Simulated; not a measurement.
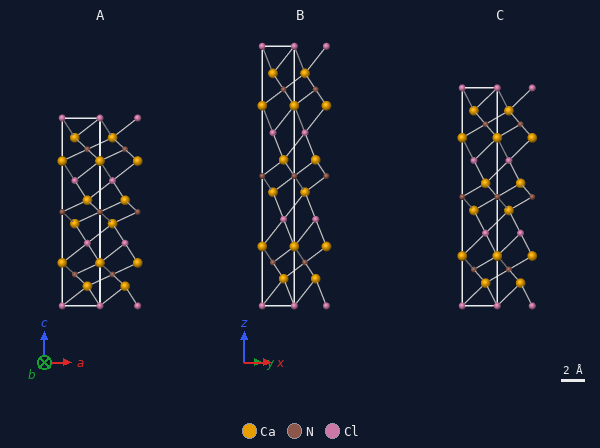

A scan of a crystal of Ca$_{2}$NCl (R-3m): the ratio of the cell's length along z to its lengths across, counted as 1 for the reference, is changed at fixed volume (a c/a path), with the atoms kept at their fractional coordinates. x, y and z are the Cartesian axes of the input. The picture is a ball-and-stick view of the conventional cell (3 times the calculation's cell), repeated 2 × 2 × 1 with one cell outlined, seen along the b axis. Lengths and directions refer to the drawn axes.

The calculation used an electronic-structure code, DFT PBE, scalar-relativistic, plane waves, PAW. Set-up: plane-wave cutoff 420 eV; k-point mesh 9 × 9 × 9; occupations gaussian; smearing width 0.05 eV; no spin polarisation. Energies (free energies at the smearing named) are counted from the cell as listed in its source, which wasn't relaxed.

Rank the frames from lowest to highest energy.

Lowest first: C (the relative ratio 1.00, 0 meV/atom), A (the relative ratio 0.80, 158 meV/atom), B (the relative ratio 1.30, 311 meV/atom). Over the whole scan: the lowest computed point lies at the relative ratio 1.00 (0 meV/atom). The end points stand at 158 meV/atom (0.80) and 311 meV/atom (1.30). The unrelaxed reference is under a pressure of 0.8 GPa. The distortion keeps the space group R-3m. At the relative ratio 1.30 the cell of the drawing goes a 3.658 → 3.352 Å, b 3.658 → 3.352 Å, c 19.726 → 23.497 Å.

Cost: 9 of the runs behind this (PBE single point; inputs of 4 atoms) took 4.8 to 5.1 s of wall time each (median 5 s), on one thread (processor not recorded). The program was a development build.
